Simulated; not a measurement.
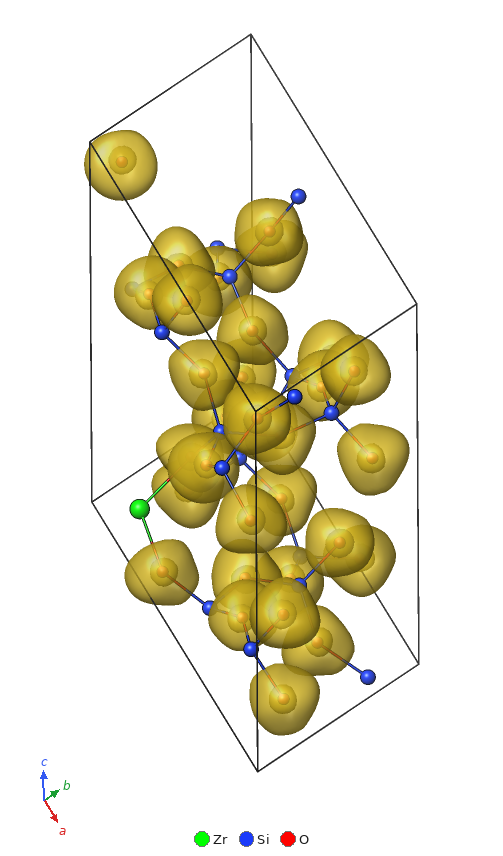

Figure 1: ZrSi15O32 (cell with a defect). Isosurface of the electron localisation function at 0.7 (yellow), seen slightly off an axis. Only the valence region is drawn (cores and ρ < 0.01 e/Å³ removed). Sticks mark near contacts.

Method: DFT PBE, scalar-relativistic, plane waves, PAW.

```
Zr Si O
1.0
     5.08327    5.08327    7.09774
     5.08327   -5.08327   -7.09774
    -5.08327    5.08327   -7.09774
Zr Si O
1 15 32
Direct
  0.19495 0.09748 0.09748
  0.23811 0.61906 0.61906
  0.68796 0.58043 0.11037
  0.68796 0.10754 0.57760
  0.50325 0.28836 0.48514
  0.50553 0.77458 0.99539
  0.01414 0.76991 0.48543
  0.97578 0.26616 0.94330
  0.50553 0.73094 0.51013
  0.50325 0.21489 0.01811
  0.01414 0.24423 0.52871
  0.97578 0.70962 0.03248
  0.81282 0.65909 0.65879
  0.81282 0.15373 0.15403
  0.28995 0.14498 0.64498
  0.27258 0.63629 0.13629
  0.69206 0.46823 0.56130
  0.68782 0.95889 0.07113
  0.16019 0.96032 0.52226
  0.14348 0.45595 0.00672
  0.36519 0.62734 0.56106
  0.34692 0.08242 0.04131
  0.82843 0.13924 0.52700
  0.79714 0.57984 0.03341
  0.68782 0.72893 0.61669
  0.69206 0.22383 0.13076
  0.16019 0.19988 0.63794
  0.14348 0.68753 0.13676
  0.54573 0.15491 0.46463
  0.56540 0.64951 0.01519
  0.10827 0.67386 0.50110
  0.04346 0.15358 0.93066
  0.34692 0.26450 0.30560
  0.36519 0.73784 0.80413
  0.82843 0.68919 0.30143
  0.79714 0.21730 0.76373
  0.42615 0.26572 0.59689
  0.40525 0.75960 0.08580
  0.96165 0.75896 0.61533
  0.92559 0.23867 0.07502
  0.56540 0.91589 0.55020
  0.54573 0.39082 0.08109
  0.10827 0.43441 0.60718
  0.04346 0.88988 0.11280
  0.40525 0.64565 0.31946
  0.42615 0.16042 0.82926
  0.96165 0.20269 0.34633
  0.92559 0.68693 0.85057
```

### Identify the bonds, lone pairs and shells in this picture.

At this value the surface marks out 32 regions on O in which the atom's valence shell and bonds are merged, counted in one cell of 48 atoms. Any copies at cell faces, edges or corners count once.

Values along some short contacts:
Si–O (1.62 Å): the ELF peaks at about 0.85 between the atoms (a short, strongly polar bond). Zr–O (1.95 Å): the ELF peaks at about 0.80 in the valence shell of O, 0.6 Å from its nucleus, and drops to about 0.25 between the two atoms: no shared electron pair shows on this line.

### Metal or insulator at this level of theory?

It is gapped, with a Kohn–Sham gap of 5.9 eV on the k-point mesh (the band edges may lie off the mesh, which would make the gap smaller).

Timing: the PBE relaxation behind this (48 atoms in its input) needed 3.5 min on 4 threads of Arm Neoverse V1, with a peak memory of 2.1 GiB. The command was `dft run input.yaml --threads 4 --pin off --max-ram 10240MiB --backend cpu --events-out ev --progress --plain --runs-dir out`. The host was shared with other jobs. The program was a development build.
